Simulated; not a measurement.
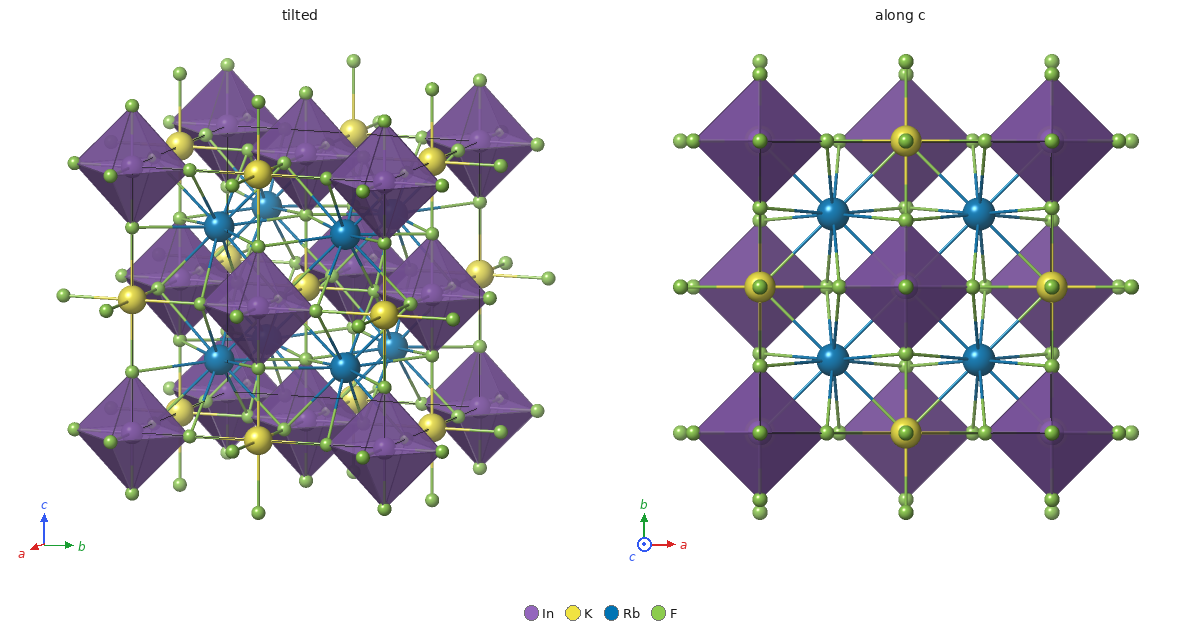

Polyhedral representation of a periodic structure, projected slightly off an axis and along the c axis. The edges of the conventional unit cell are marked. A few atoms beyond the faces are included. Cell: a = 9.05 Å, b = 9.05 Å, c = 9.05 Å, α = 90.00°, β = 90.00°, γ = 90.00°.

The picture shows a measured structure from the Crystallography Open Database, scaled to 98.5 % of the listed volume; the geometry isn't optimised. It was run through an electronic-structure code as a DFT input.

> Characterise what is shown.

The formula is KRb$_{2}$InF$_{6}$. The lattice is face-centred cubic and the space group Fm-3m (No. 225). Prototype: double perovskite (elpasolite, K₂NaAlF₆ type). In the cell are 4 K, 8 Rb, 4 In, 24 F, which makes 4 formula units. The polyhedra are InF6 octahedra; they share no atoms with one another. Each In atom has six F in an octahedral arrangement at about 2.1 Å around it. The neighbours of K are six F in an octahedral arrangement at about 2.5 Å. Each Rb has twelve F in a distorted cuboctahedral arrangement at about 3.2 Å. Around each F lie four Rb, one K and one In in a distorted octahedral arrangement (about 3.2 Å to Rb, 2.5 Å to K, 2.1 Å to In).

Method used: DFT, PAW plane waves, r2SCAN. It ran with plane waves up to 500 eV, k-points about 0.24 Å⁻¹ apart, Fermi-Dirac smearing of 0.1 eV, no spin polarisation.

> What does the calculation say: metal or gapped?

An insulator at this level, with a gap of 6.37 eV on the k-mesh.

> State the Bader charges by element.

K +0.88 e; Rb +0.92 e; In +2.17 e; F -0.81 e.

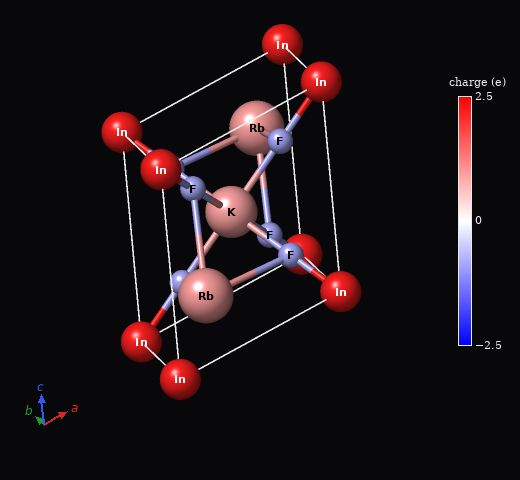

The atoms coloured by those charges. The run's cell of 10 atoms is drawn, so axes and origin can differ from the first picture.

> Can this geometry be taken as optimised?

No. The largest force is 0.03 eV/Å. The pressure is 1.1 GPa, so the cell would expand.

Timing: the run behind this (10 atoms in its input) took 63 s of wall time on one thread (processor not recorded). The program was a development build.
